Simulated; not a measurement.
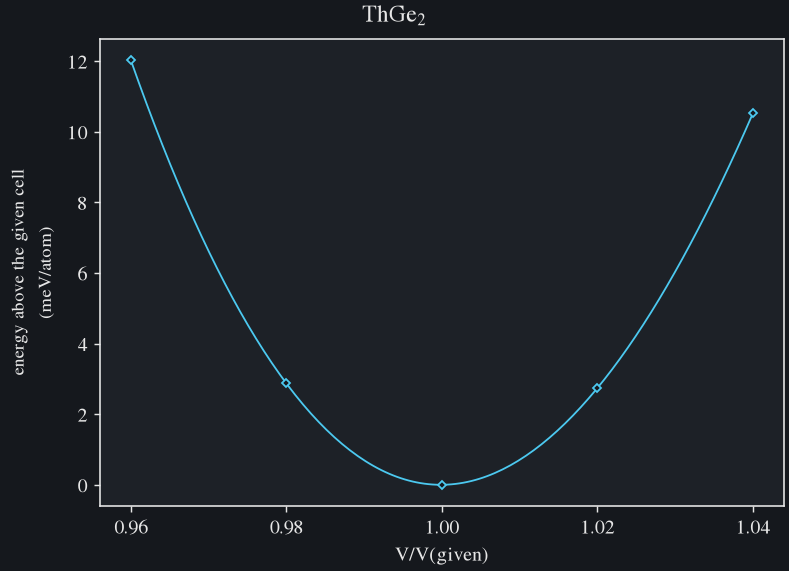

The plot gives the computed energy above the given cell against V/V(given) for ThGe₂, space group Cmmm (No. 65).

Structure:
```xyz
6
Lattice="2.0043 -8.4482 0.0000 2.0043 8.4482 0.0000 0.0000 0.0000 4.1198" Properties=species:S:1:pos:R:3 pbc="T T T"
Ge    2.0043    3.4467    2.0599
Ge    2.0043   -3.4467    2.0599
Ge    2.0043    0.0000    0.0000
Ge    0.0000    0.0000    2.0599
Th    2.0043    6.1458    0.0000
Th    2.0043   -6.1458    0.0000
```

Method: plane-wave density functional theory, PAW datasets, Gaussian smearing 0.05 eV: equation of state, the given zero-pressure cell scaled in volume with shape and atoms relaxed (as far as symmetry leaves them free). Level: r2SCAN with rVV10, no spin polarisation. The state reached is without moments.

```json
{"setting": "exact exchange fraction", "value": "0"}
{"setting": "fraction rule", "value": "fixed"}
{"setting": "exchange screening", "value": "0 1/Å"}
{"setting": "wave cutoff", "value": "500 eV"}
{"setting": "k mesh", "value": "6×6×6"}
```

V(given) is 23.25 Å³/atom.

From this curve and the settings, what does the calculation give for the pressure at the same points?

The pressure falls from 4.31 GPa at V/V(given) 0.96 to −3.49 GPa at 1.04, and changes sign near 1.00.

```
V/V(given)  pressure (GPa)
      0.96            4.31
      0.98            2.04
      1.00           -0.01
      1.02           -1.84
      1.04           -3.49
```

Keep in mind: no spin-orbit coupling, which matters for these elements.

Cost: 5 of the runs behind this (inputs of 6 atoms) needed 57 to 63 s of wall time each (median 62 s), on 8 threads of Arm Neoverse N1. Launch command: `dft run input.yaml --threads 8 --pin off --max-ram 12288MiB --backend cpu --events-out ev --progress --plain --runs-dir out`. The hosts were shared with other jobs. The program was a development build.
